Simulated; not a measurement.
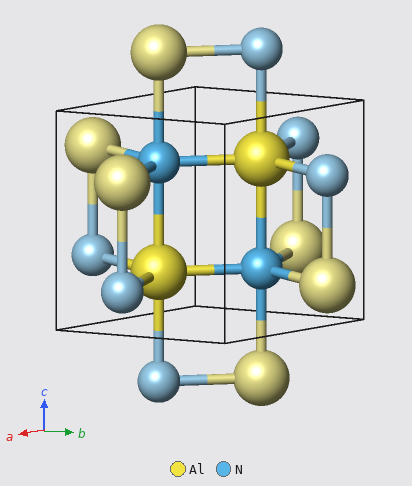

A ball-and-stick rendering, viewed from a general direction. The edges of the conventional unit cell are marked. Periodic images bonded to atoms of the box are shown as well, in fainter colours.

AlN, space group P6_3/mmc (No. 194), a = 3.41 Å, b = 3.41 Å, c = 4.25 Å, α = 90.00°, β = 90.00°, γ = 120.00°.

Results below were computed with an electronic-structure code, DFT LDA, scalar-relativistic, plane waves, PAW; the settings were plane waves up to 420 eV, Brillouin-zone sampling on a 9×9×6 mesh, Gaussian smearing of 0.05 eV, no spin polarisation.

**Does it come out as a metal, or with a gap?**

A semiconductor at this level, with a gap of 2.77 eV on the k-mesh (the true edges may lie between mesh points, so the gap can be somewhat smaller).

**State the hydrostatic pressure.**

The computed pressure is -21.1 GPa (stretched: it would shrink). The stress isn't hydrostatic: its largest component is 22.4 GPa in size.

The starting point was a structure listed in the Materials Project. The cell was then strained or its atoms displaced on purpose. It was run through an electronic-structure code as a DFT input.

At this level of theory the cell isn't at rest (stretched, at -21 GPa), so its distances can differ from those at equilibrium, the more so the softer the solid.

Timing: the LDA single point behind this (4 atoms in its input) took 1.5 s (wall time) on one thread (processor not recorded). The program was a development build.
